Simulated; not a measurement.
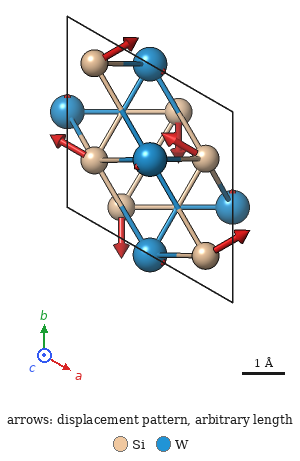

Lattice vibrations of crystalline Si$_{2}$W, space group P6₂22 (No. 180), at the zone centre. The optical levels lie at 151, 153 (×2), 153, 186 (×2), 219 (×2), 238, 261, 271 (×2), 280, 338 (×2), 342 (×2), 359, 367, 389 (×2), 403, 408 (×2) cm⁻¹. One mode is drawn. The red arrows are the displacements of the atoms (eigenvector over the root of the mass), of arbitrary overall length and sign. The picture is a ball-and-stick view of the cell of the calculation, seen along the c axis.

The calculation used DFT PBE, scalar-relativistic, plane waves, PAW. Set-up: plane-wave cutoff 420 eV; k-point mesh 12 × 12 × 6; occupations gaussian; smearing width 0.1 eV; no spin polarisation.

Frequencies are those without the non-analytic (LO–TO) term.

Which of these frequencies is the drawn mode's?

Answer. The level at 280 cm⁻¹. This is the B₁ mode, optical level 9 of 16, counted from below, silent by symmetry (neither infrared- nor Raman-active). Atoms of one kind move against one another, with no net shift of any sublattice; the kinetic energy is shared as Si 96 %, W 4 %.

Timing: the PBE phonon run behind this took 17 min of wall time on one thread of AMD EPYC 9R45 (Zen 5), with a peak memory of 2.4 GiB. Command: `dft run input.yaml --threads 1 --pin off --max-ram 2560MiB --backend cpu --events-out ev --progress --plain --runs-dir out`. The host was shared, and the program was a development build.
